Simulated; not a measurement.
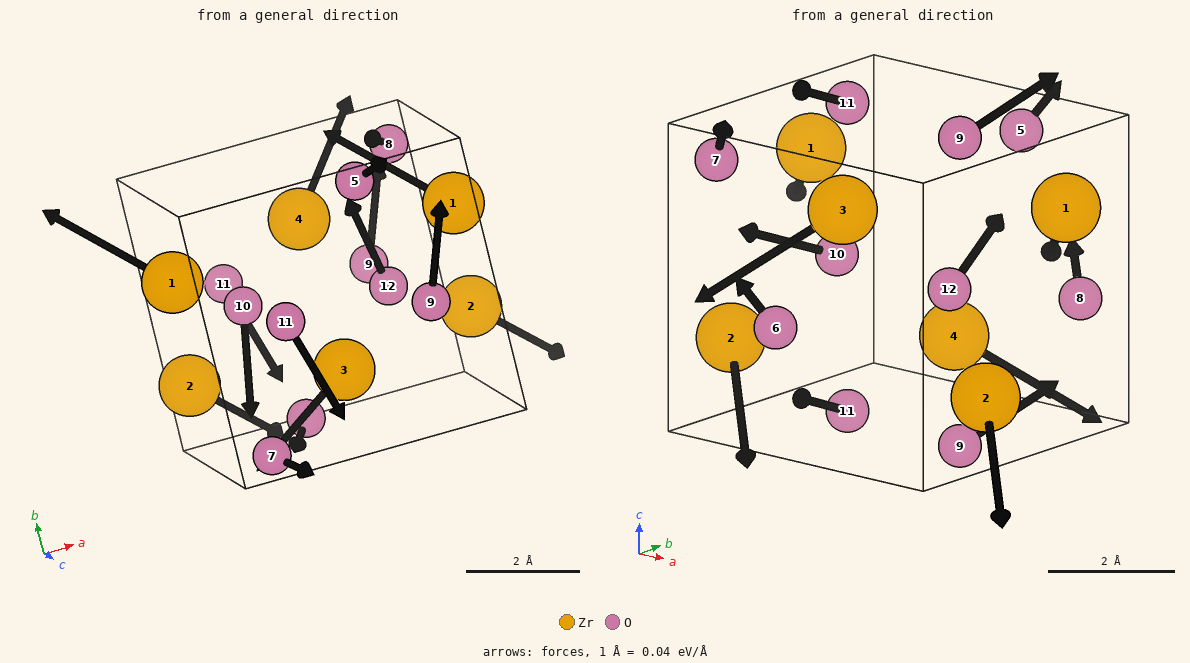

Spheres-only representation of a periodic structure, projected from two general directions. The outline marks the simulation cell. The arrows are the computed forces on the atoms.

System: ZrO₂. Method used: DFT, HSE06, plane waves, PAW. It ran with plane-wave cutoff 420 eV, k-grid 4×4×4, no spin polarisation.

Question: Is this an equilibrium geometry?

Answer: No. The atoms still feel forces of up to about 0.091 eV/Å, above a usual threshold of 0.01 to 0.03 eV/Å.

Question: Which atom is furthest from force balance?

Answer: All Zr atoms, about 0.091 eV/Å.

Its origin is a structure as deposited in the Crystallography Open Database. Earlier steps of the study may have refined or changed the cell and positions. The program was used for an electronic-structure calculation on it.

Cost: the HSE06 single point behind this (12 atoms in its input) took 4.8 min on 4 threads of Arm Neoverse V1, with a peak memory of 3.6 GiB. The host was shared with other jobs. The program was a development build.
